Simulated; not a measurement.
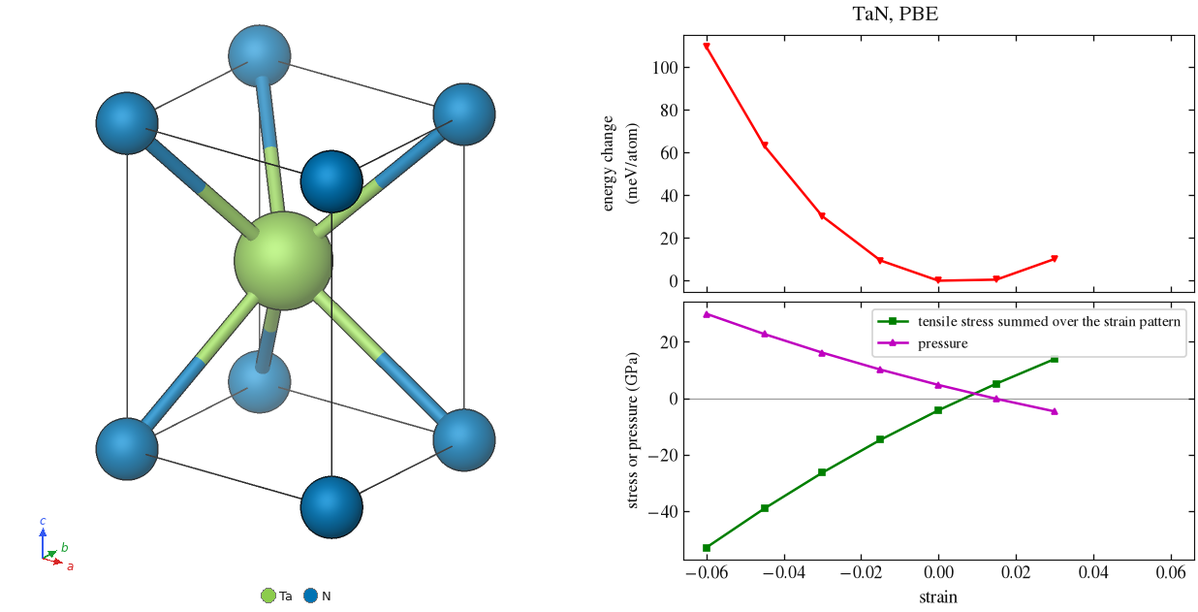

Plotted: energy change, tensile stress summed over the strain pattern and pressure against strain for TaN, space group P-6m2 (No. 187). The cell is drawn beside the plot.

Starting cell:
```yaml
crystal:
  lattice:
    - [2.93800, 0.00000, 0.00000]
    - [-1.46900, 2.54438, 0.00000]
    - [0.00000, 0.00000, 2.88300]
  atoms:
    - { symbol: Ta, position: [0.33333, 0.66667, 0.50000] }
    - { symbol: N, position: [0.00000, 0.00000, 0.00000] }
```

Method: homogeneous strain of a crystal along one Voigt pattern with engineering shear, fractional coordinates fixed, by plane-wave density functional theory with PAW datasets, free energies less that of the undisturbed cell, pressure positive in compression; scalar-relativistic. Level: PBE, no spin polarisation.

wave cutoff 420 eV; k mesh 18×18×16; occupations Fermi–Dirac; smearing width 0.02 eV; k shift (0, 0, 0) (mesh steps); start as given; strain pattern (0, 1, 0, 0, 0, 0) (xx yy zz yz xz xy with engineering shear).

The points at strain 0.0450, 0.0525 and 0.0600 are left out of the plot. What values does the calculation give there?

```tsv
strain	energy change (meV/atom)	tensile stress summed over the strain pattern (GPa)	pressure (GPa)
0.0450	28	22.0	-8.7
0.0525	40	25.7	-10.5
0.0600	54	29.3	-12.3
```

Note: narrow smearing for a metal; reference crystal is not relaxed.

Timing: 10 of the runs behind this (PBE single point; inputs of 2 atoms) took 2.3 to 5.9 s of wall time each (median 5.7 s), on one thread of AMD EPYC 9R45 (Zen 5). Launch command: `dft run input.yaml --threads 1 --pin off --max-ram 2560MiB --backend cpu --events-out ev --progress --plain --runs-dir out`. The hosts were shared, and the program was a development build.
